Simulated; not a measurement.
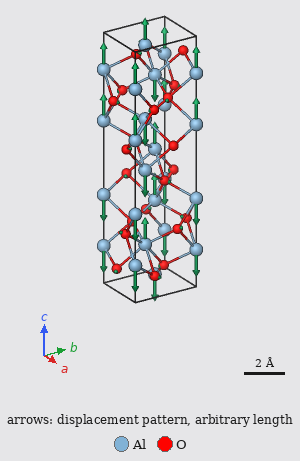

The lowest optical mode of crystalline Al$_{2}$O$_{3}$, space group R-3c (No. 167), at the zone centre. Displacements are drawn as green arrows; their common scale and sign are arbitrary. Style: ball-and-stick. Shown: the conventional cell (3 times the calculation's cell), slightly off an axis. Lengths and directions refer to the drawn axes.

Level of theory: DFT PBE, scalar-relativistic, plane waves, PAW. Settings: plane-wave cutoff 420 eV; k-point mesh 6 × 6 × 6; occupations gaussian; smearing width 0.05 eV; no spin polarisation.

Frequencies are those without the non-analytic (LO–TO) term.

Question: Is this crystal at a minimum with respect to the drawn distortion?

Answer: Yes: this softest mode has a real frequency, and so have all others here. That speaks for this wave vector alone: the rest of the zone isn't judged here. This is the A₂g mode at 285 cm⁻¹, the lowest optical level, silent by symmetry (neither infrared- nor Raman-active). Atoms of one kind move against one another, with no net shift of any sublattice; the kinetic energy is shared as Al 98 %, O 2 %.

A run of the PBE phonon calculation behind this took 64 s of wall time on 2 threads of Arm Neoverse V2, with a peak memory of 0.53 GiB. The command was `dft run input.yaml --threads 2 --pin off --max-ram 5120MiB --backend cpu --events-out ev --progress --plain --runs-dir out`. The host was shared, and the program was a development build.
